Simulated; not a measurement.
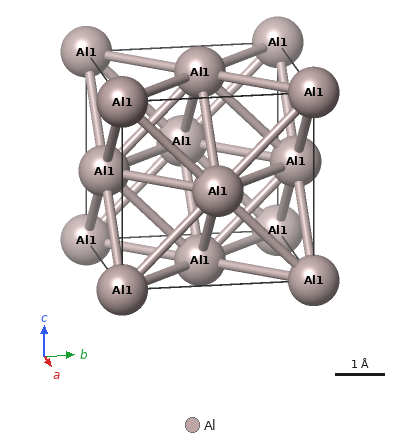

**Figure 1.** The structure (ball-and-stick view of the cell 4 times as large as that of the calculation, set on its symmetry axes, seen slightly off an axis; atoms are numbered from 1 in the order of the input). Near neighbours in the crystal (not all of them lie inside the picture): Al has 12 Al at 2.86 Å.

# From Al to Y

System: Al (1 atom in the cell).
Method of run 1: DFT PBE, scalar-relativistic, plane waves, PAW, no spin polarisation.
System of run 2: Y (Fm-3m, 1 atom in the cell).

On run 1: The structure derives from a Materials Project entry. On run 2: The structure was made by swapping elements on the sites of another compound; it need not be a known phase. It belongs to a series of runs on one base structure; here: Al -> Y on all its sites. Text and figures count atoms from 1; the logs count them from 0 in places.

## Input, run 1
```yaml
crystal:
  lattice:
    - [0.0, 2.0194648466, 2.0194648466]
    - [2.0194648466, 0.0, 2.0194648466]
    - [2.0194648466, 2.0194648466, 0.0]
  atoms:
    - { symbol: Al, position: [0.0, 0.0, 0.0] }
basis:
  ecutwfc: 420
kpoints:
  mp_grid: { grid: [8, 8, 8] }
hamiltonian:
  xc: pbe
scf:
  occupations: { method: gaussian, width: 0.1 }
output:
  forces: true
  stress: true
  eigenvalues: true
```

Launched with:
```bash
dft run input.yaml --threads 1 --pin off --max-ram 2560MiB --backend cpu --events-out ev --progress --plain --runs-dir out
```

Hardware: 1 thread of AMD EPYC (Zen 3), 32 GiB of memory available, shared host.

## Output, shortened to warnings, some set-up lines, iterations and results (run 1)
```
Basis set: ecut = 420 eV, 331 PW (Γ), exchange–correlation on 40×40×40 points (8 copies of the dense FFT grid, shifted against one another)
Symmetry: 48 space group operations
k-points: 29 of 512
Initial density: superposition of atomic densities (neutral atoms: chi_scale 0, normalization atom), corrected by the library's trained network
[...]
SCF iter   1: F=—  HF=-537.498033 eV  |F-HF|=—  |Δ(HF+E_count)|=         —  Δρ=1.01e-3  dr2=1.48e-4  ethr=1.77e-3  ⟨swp⟩=4.9  Hψ=1487  notcnv=0
SCF iter   2: F=—  HF=-537.498038 eV  |F-HF|=—  |Δ(HF+E_count)|=   5.75e-6  Δρ=4.73e-4  dr2=3.05e-5  ethr=4.93e-6  ⟨swp⟩=1.3  Hψ=415  notcnv=0
SCF iter   3: F=—  HF=-537.498070 eV  |F-HF|=—  |Δ(HF+E_count)|=   3.16e-5  Δρ=2.29e-5  dr2=6.75e-8  ethr=1.02e-6  ⟨swp⟩=1.0  Hψ=160  notcnv=0
SCF iter   4: F=-537.498070 eV  HF=-537.498070 eV  |F-HF|=6.37e-12  |Δ(HF+E_count)|=   1.74e-8  Δρ=6.70e-7  dr2=2.32e-11  ethr=2.25e-9  ⟨swp⟩=1.2  Hψ=166  notcnv=0
SCF iter   5: F=-537.498070 eV  HF=-537.498070 eV  |F-HF|=5.68e-13  |Δ(HF+E_count)|=  5.46e-11  Δρ=7.78e-8  dr2=9.72e-13  ethr=1.00e-12  ⟨swp⟩=2.1  Hψ=204  notcnv=0
SCF iter   6: F=-537.498070 eV  HF=-537.498070 eV  |F-HF|=2.27e-13  |Δ(HF+E_count)|=  2.27e-13  Δρ=1.73e-8  dr2=5.38e-14  ethr=1.00e-12  ⟨swp⟩=2.2  Hψ=591  notcnv=0
SCF 1 converged in 6 iterations: F = -537.498070 eV  dr2 = 5.38e-14
SCF converged after 6 iterations
Free energy (F): -537.498070 eV
Harris-Foulkes:  -537.498070 eV  (|F-HF|=2.27e-13)
Internal energy: -537.494939 eV  (E = F + TS)
E sigma→0 (E₀):  -537.496504 eV
Entropy (-TS):   -0.003131 eV (-3.131 meV/atom)
Fermi energy:    8.019433 eV
--- Per-component energies (eV) ---
  E_band       = 10.619462
  E_kinetic    = 22.816218
  E_local      = 9.908362  (includes V_loc(G=0)·N_el)
  E_nonlocal   = 10.315805
  E_hartree    = 0.109131
  E_xc         = -39.744370
  E_vxc        = -28.974287  (∫ρ·V_xc dr)
  E_paw        = -467.343033  (= ΣΔE_a)
  E_vpaw       = -3.664895  (= ΣTr[D̂ρ^β])
  E_aug_tail   = -0.000002  (compensation charges beyond the density's cutoff)
  E_ewald      = -73.557049
  E_smearing   = -0.003131  (= −TS)
  E_closure    = -0.000000  (closes the sum)
  Σ components = -537.498070   (vs F -537.498070, Δ=0.00e0)
--- Forces (eV/Å), atoms counted from 1 ---
  atom   1  Al     0.00000000     0.00000000     0.00000000
  max |Σ_I F_I| component: 3.08e-32 eV/Å
--- Stress (GPa, compression-positive) ---
        0.219886       0.000000      -0.000000
       -0.000000       0.219886       0.000000
       -0.000000       0.000000       0.219886
  P = ⅓ Tr σ = 0.2199 GPa (2.199 kbar)
```

The input of run 2 differs as follows (lines with − go, lines with + come):
```diff
-    - [0.0, 2.0194648466, 2.0194648466]
-    - [2.0194648466, 0.0, 2.0194648466]
-    - [2.0194648466, 2.0194648466, 0.0]
+    - [0.0, 2.7541910625, 2.7541910625]
+    - [2.7541910625, 0.0, 2.7541910625]
+    - [2.7541910625, 2.7541910625, 0.0]
-    - { symbol: Al, position: [0.0, 0.0, 0.0] }
+    - { symbol: "Y", position: [0.0, 0.0, 0.0] }
-  mp_grid: { grid: [8, 8, 8] }
+  mp_grid: { grid: [6, 6, 6] }
```

How does run 2 compare with run 1?

The total energies belong to different systems, so their difference says nothing on which is more stable or more accurate. The pressure goes from 0.22 to −6.56 GPa. The volume per atom goes from 16.47 to 41.78 Å³. The number of SCF iterations is the same. The irreducible k-points go from 29 to 16. The plane waves at Γ go from 331 to 869.

## Output, shortened to warnings, some set-up lines, iterations and results (run 2)
```
Basis set: ecut = 420 eV, 869 PW (Γ), exchange–correlation on 54×54×54 points (8 copies of the dense FFT grid, shifted against one another)
Symmetry: 48 space group operations
k-points: 16 of 216
Initial density: superposition of atomic densities (neutral atoms: chi_scale 0, normalization atom), corrected by the library's trained network
[...]
SCF iter   1: F=—  HF=-3848.426219 eV  |F-HF|=—  |Δ(HF+E_count)|=         —  Δρ=1.24e-3  dr2=5.71e-4  ethr=1.77e-3  ⟨swp⟩=5.1  Hψ=883  notcnv=0
SCF iter   2: F=—  HF=-3848.426403 eV  |F-HF|=—  |Δ(HF+E_count)|=   1.84e-4  Δρ=5.82e-4  dr2=4.96e-5  ethr=5.19e-6  ⟨swp⟩=2.1  Hψ=363  notcnv=0
SCF iter   3: F=—  HF=-3848.426550 eV  |F-HF|=—  |Δ(HF+E_count)|=   1.47e-4  Δρ=2.61e-4  dr2=1.01e-5  ethr=4.51e-7  ⟨swp⟩=2.4  Hψ=206  notcnv=0
SCF iter   4: F=-3848.426591 eV  HF=-3848.426591 eV  |F-HF|=4.43e-8  |Δ(HF+E_count)|=   4.19e-5  Δρ=1.28e-5  dr2=2.71e-8  ethr=9.15e-8  ⟨swp⟩=2.0  Hψ=228  notcnv=0
SCF iter   5: F=-3848.426592 eV  HF=-3848.426592 eV  |F-HF|=1.58e-10  |Δ(HF+E_count)|=   4.93e-8  Δρ=1.24e-6  dr2=1.53e-10  ethr=2.47e-10  ⟨swp⟩=2.0  Hψ=245  notcnv=0
SCF iter   6: F=-3848.426592 eV  HF=-3848.426592 eV  |F-HF|=5.00e-12  |Δ(HF+E_count)|=  1.70e-10  Δρ=1.69e-7  dr2=2.09e-12  ethr=1.39e-12  ⟨swp⟩=1.8  Hψ=519  notcnv=0
SCF 1 converged in 6 iterations: F = -3848.426592 eV  dr2 = 2.09e-12
SCF converged after 6 iterations
Free energy (F): -3848.426592 eV
Harris-Foulkes:  -3848.426592 eV  (|F-HF|=5.00e-12)
Internal energy: -3848.416955 eV  (E = F + TS)
E sigma→0 (E₀):  -3848.421773 eV
Entropy (-TS):   -0.009636 eV (-9.636 meV/atom)
Fermi energy:    6.926014 eV
--- Per-component energies (eV) ---
  E_band       = -153.515199
  E_kinetic    = 300.329439
  E_local      = -699.650732  (includes V_loc(G=0)·N_el)
  E_nonlocal   = 49.689519
  E_hartree    = 222.601016
  E_xc         = -171.121087
  E_vxc        = -196.077609  (∫ρ·V_xc dr)
  E_paw        = -2825.145939  (= ΣΔE_a)
  E_vpaw       = -53.007833  (= ΣTr[D̂ρ^β])
  E_aug_tail   = 0.000004  (compensation charges beyond the density's cutoff)
  E_ewald      = -725.119175
  E_smearing   = -0.009636  (= −TS)
  E_closure    = 0.000000  (closes the sum)
  Σ components = -3848.426592   (vs F -3848.426592, Δ=0.00e0)
--- Forces (eV/Å), atoms counted from 1 ---
  atom   1  Y      0.00000000     0.00000000     0.00000000
  max |Σ_I F_I| component: 6.57e-32 eV/Å
--- Stress (GPa, compression-positive) ---
       -6.557942      -0.000000      -0.000000
       -0.000000      -6.557942       0.000000
        0.000000       0.000000      -6.557942
  P = ⅓ Tr σ = -6.5579 GPa (-65.579 kbar)
```

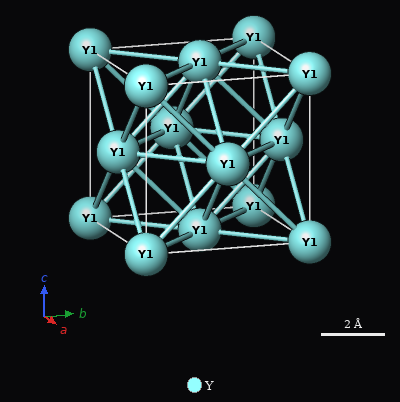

**Figure 2.** The input structure of run 2 (ball-and-stick view of the cell 4 times as large as that of the calculation, set on its symmetry axes, seen slightly off an axis; atoms are numbered from 1 in the order of the input).

## The two runs side by side

```csv
quantity,run 1,run 2
outcome,converged,converged
free energy per atom (eV),−537.4981,−3848.4266
"energy per atom, smearing taken to zero (eV)",−537.4965,−3848.4218
gap on the mesh (eV),0.00,0.00
pressure (GPa),0.22,−6.56
volume per atom (Å³),16.47,41.78
largest force (eV/Å),0.000,0.000
SCF iterations,6,6
irreducible k-points,29,16
plane waves at Γ,331,869
```

For run 2: The cell is under a tension of 6.6 GPa at this level, so it is not at its volume of zero pressure.
